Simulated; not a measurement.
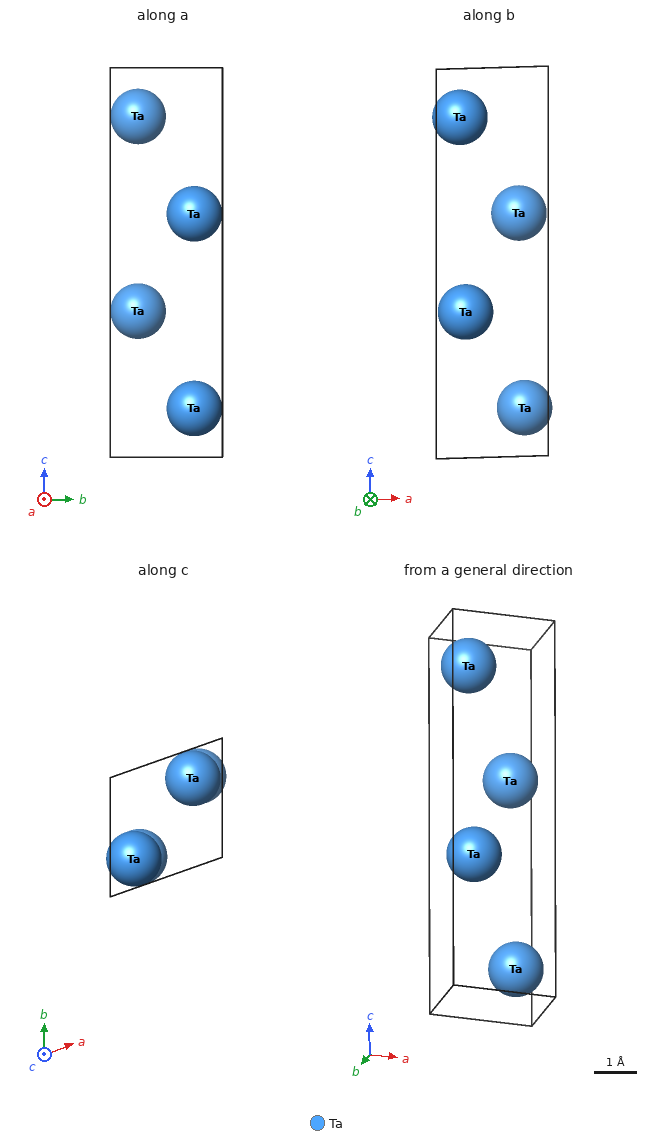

An orthographic ball-and-stick view of the structure, along the a axis, along the b axis, along the c axis and from a general direction. The lines enclose the conventional unit cell; boundary atoms appear with their images.

> Count the atoms in the cell.

4 (tantalum), counting shared atoms by their share.

> State the lattice type.

Primitive triclinic.

> Which space group does it belong to?

P-1 (No. 2), with Ta on 2i and Ta on 2i.

It goes back to a structure as deposited in the Crystallography Open Database. The cell was then strained or its atoms displaced on purpose. The program was used for an electronic-structure calculation on it.

A run of the PBEsol single point behind this (4 atoms in its input) needed 67 s of wall time on 2 threads of Arm Neoverse V2, with a peak memory of 2.4 GiB. The host was shared with other jobs. The program was a development build.
